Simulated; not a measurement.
System: AlCu₃, space group Pm-3m (No. 221).

Input file:
```
crystal:
  lattice:
    - [3.5896220639, 0.0, 0.0]
    - [0.0, 3.5896220639, 0.0]
    - [0.0, 0.0, 3.5896220639]
  atoms:
    - { symbol: Al, position: [0.0, 0.0, 0.0] }
    - { symbol: Cu, position: [0.5, 0.5, 0.0] }
    - { symbol: Cu, position: [0.5, 0.0, 0.5] }
    - { symbol: Cu, position: [0.0, 0.5, 0.5] }
basis:
  ecutwfc: 420
kpoints:
  mp_grid: { grid: [12, 12, 12] }
hamiltonian:
  xc: lda
scf:
  occupations: { method: fermi_dirac, width: 0.15 }
output:
  eigenvalues: true
phonons:
  method: dfpt
  eigenvectors: true
```

Run as:
```bash
dft run input.yaml --threads 1 --pin off --max-ram 3072MiB --backend cpu --events-out ev --progress --plain --runs-dir out
```

How it was computed, with an electronic-structure code: harmonic phonon frequencies at the zone centre with atoms at rest in the given cell, without the long-range term of polar modes, the three translations left out, imaginary frequencies are negative; plane waves with PAW datasets, Γ-centred k mesh. Level: LDA, no spin polarisation.

```tsv
setting	value
wave cutoff	420 eV
k mesh	12×12×12
occupations	Fermi–Dirac
smearing width	0.15 eV
pressure	0 GPa
phonon method	linear response
```

Describe the result: the zone-centre optical phonon frequencies (the three acoustic modes are left out).

No frequency is imaginary, so the structure is stable to these displacements (zone-boundary modes weren't tested here). The highest mode lies at 311.4 cm⁻¹. The optical modes lie at 168.4 (×3), 203.5 (×3), 311.4 (×3) cm⁻¹.

```json
{"frequency (cm⁻¹)": "168.4"}
{"frequency (cm⁻¹)": "168.4"}
{"frequency (cm⁻¹)": "168.4"}
{"frequency (cm⁻¹)": "203.5"}
{"frequency (cm⁻¹)": "203.5"}
{"frequency (cm⁻¹)": "203.5"}
{"frequency (cm⁻¹)": "311.4"}
{"frequency (cm⁻¹)": "311.4"}
{"frequency (cm⁻¹)": "311.4"}
```

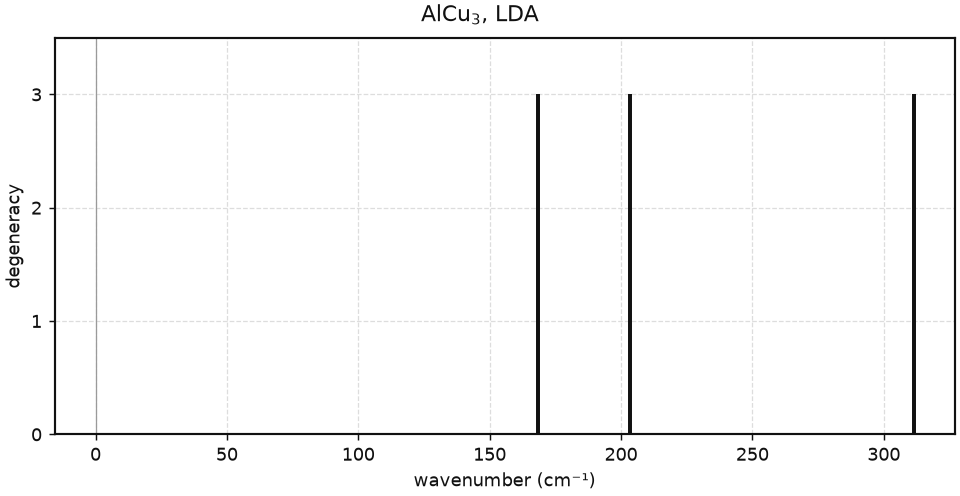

Note: metal sensitive to the k mesh.

Run time: a run of the LDA phonon calculation behind this took 2.5 min on one thread of Intel Xeon Platinum 8488C (Sapphire Rapids), with a peak memory of 2 GiB. The host was shared with other jobs. The program was a development build.
